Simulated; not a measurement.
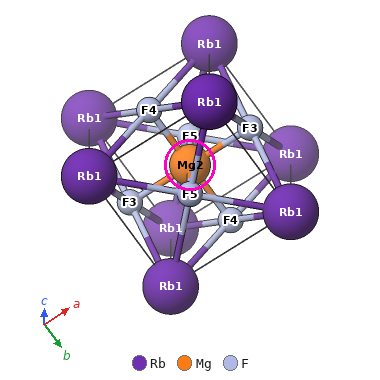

The system is RbMgF₃ (Pm-3m, No. 221; 5 atoms in the cell); the picture shows the reference structure. Atom Mg2 is moved over a plane while all other atoms and the cell stay fixed (its periodic images move with it) (x, y and z along the cube axes). Coordinates scanned: (1) shift of Mg2 along the Cartesian direction [1 1 0]; (2) shift of Mg2 along z. The scan uses a 5 × 5 grid; 9 points were computed and 16 follow by symmetry. Points are written as (first, second). Energies: eV per cell, counted from the lowest grid point. The reference cell is the one listed in the database, not relaxed at this level. The k-mesh is coarse, so small energy differences aren't converged. Level of theory: DFT r2SCAN, scalar-relativistic, plane waves, PAW. Settings: cutoff 500 eV, k-mesh 2×2×2 (coarse), gaussian smearing 0.05 eV, no spin polarisation.

Its coordinates:

```
CELL_PARAMETERS angstrom
4.05693 0.00000 0.00000
0.00000 4.05693 0.00000
0.00000 0.00000 4.05693
ATOMIC_POSITIONS crystal
Rb 0.00000 0.00000 0.00000
Mg 0.50000 0.50000 0.50000
F 0.00000 0.50000 0.50000
F 0.50000 0.00000 0.50000
F 0.50000 0.50000 0.00000
```

Range: shift of Mg2 along the Cartesian direction [1 1 0] from −0.450 to 0.450 Å; shift of Mg2 along z from −0.450 to 0.450 Å.

Question: What landscape does the calculation give?

Answer: The lowest grid point is at (0.000 Å, 0.000 Å). The highest grid point, (−0.450 Å, −0.450 Å), lies 1.63 eV above the lowest.

| second ↓, first → | −0.450 | −0.225 | 0.000 | 0.225 | 0.450 |
| --- | --- | --- | --- | --- | --- |
| 0.450 | 1.63 | 1.40 | 1.36 | 1.40 | 1.63 |
| 0.225 | 0.99 | 0.40 | 0.23 | 0.40 | 0.99 |
| 0.000 | 0.89 | 0.20 | 0.00 | 0.20 | 0.89 |
| −0.225 | 0.99 | 0.40 | 0.23 | 0.40 | 0.99 |
| −0.450 | 1.63 | 1.40 | 1.36 | 1.40 | 1.63 |

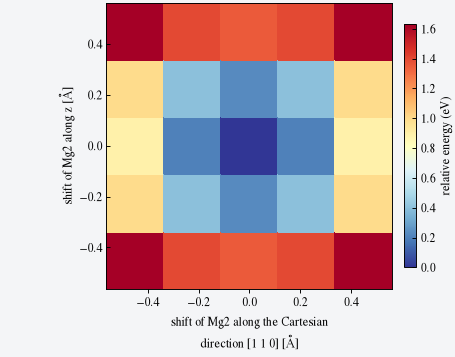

Drawn: one coloured cell a grid point.
